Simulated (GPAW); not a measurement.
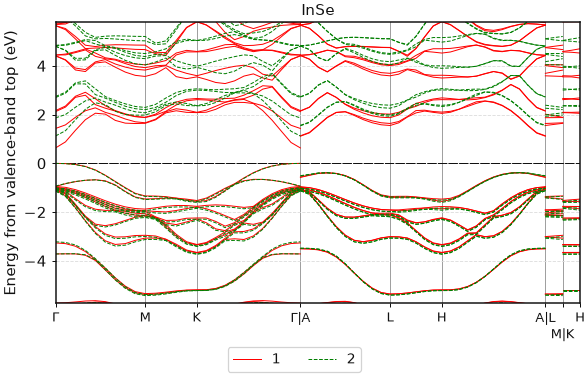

Band structures of InSe, space group P-6m2, 8 atoms in the cell (a = 4.047 Å, c = 18.052 Å (hexagonal axes)), by two methods on the same cell. Each is counted from its own valence-band top.

**Which curve is which? The methods: PBEsol, r2SCAN.**

1 is PBEsol; 2 is r2SCAN. PBEsol gives a gap of 0.63 eV along the path and r2SCAN gives a gap of 1.12 eV along the path.

Settings. PBEsol: PAW data sets generated in the run's folder for this functional, no spin polarisation, no spin-orbit coupling, 5×5×1 k mesh, 600 eV cutoff, Fermi-Dirac smearing of 0.05 eV (GPAW 26.7.0). r2SCAN: GPAW PAW data sets (gpaw-data 1.2.1), no spin polarisation, no spin-orbit coupling, 5×5×1 k mesh, 600 eV cutoff, Fermi-Dirac smearing of 0.05 eV (GPAW).

Bands are joined in order of energy. Spin-orbit coupling is left out, which matters for In and Se. LDA, GGA and most meta-GGA functionals understate gaps. Most measured crystals of this composition in the Crystallography Open Database have another space group (No. 160). r2SCAN: the PAW data sets were made with another functional.

Wall time of the runs with 8 atoms in the input: PBEsol band structure, 21 min on one thread of Intel Xeon at 2.5 GHz (Skylake/Cascade Lake); r2SCAN band structure, 29 min on one thread of Arm Neoverse V2. Each time covers all that its run computed. The hosts were shared with other jobs, which can slow a run.
